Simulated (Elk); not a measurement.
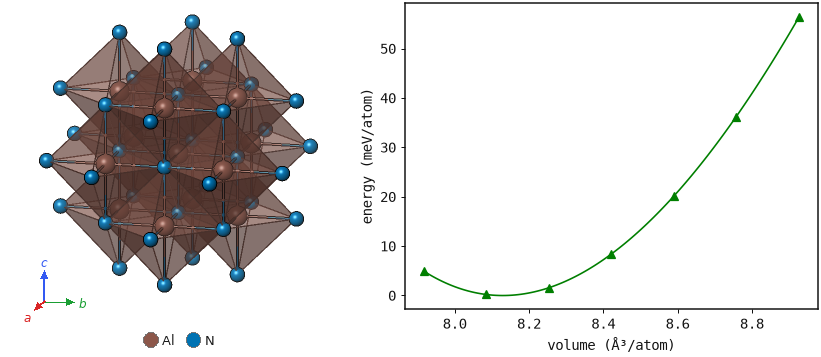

The picture above shows the energy against volume for AlN, space group Fm-3m (No. 225). The conventional cell is drawn beside the plot.

The given structure:
```cif
data_structure
_symmetry_space_group_name_H-M 'P 1'
_symmetry_Int_Tables_number 1
_cell_length_a 2.8772
_cell_length_b 2.8772
_cell_length_c 2.8772
_cell_angle_alpha 60.000
_cell_angle_beta 60.000
_cell_angle_gamma 60.000
_cell_volume 16.84
loop_
_atom_site_label
_atom_site_type_symbol
_atom_site_fract_x
_atom_site_fract_y
_atom_site_fract_z
_atom_site_occupancy
Al1 Al 0.50000 0.50000 0.50000 1
N1 N 0.00000 0.00000 0.00000 1
```

Method: all-electron LAPW DFT, no spin polarisation; energies at scaled volumes of the given cell, shape and fractions fixed, counted from the fit's minimum, third-order Birch-Murnaghan fit (Elk 11.2.3 (patched build)). Level: revPBE with D3(BJ).

```tsv
setting	value
k mesh	9×9×9
occupations	Fermi–Dirac
smearing width	0.05 eV
potentials	APW+lo
program settings	rgkmax 8
```

This calculation gives: equilibrium volume 8.13 Å³/atom and bulk modulus 272 GPa.

Now the level changes from revPBE with D3(BJ) to revPBE. What happens?

The equilibrium volume rises from 8.13 to 8.56 Å³/atom (+5.3 %) and the bulk modulus falls from 272 to 243 GPa (−11 %).

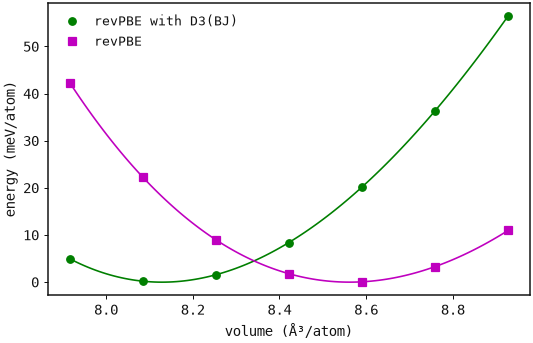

The two results together.

For both, limits of the calculation: basis light for moduli.

V0 and the bulk modulus come from third-order Birch–Murnaghan fits.

Timing: the revPBE+D3(BJ) equation of state behind this (2 atoms in its input) took 78 s (wall time) on 4 threads of Arm Neoverse N1. The host was shared with other jobs.
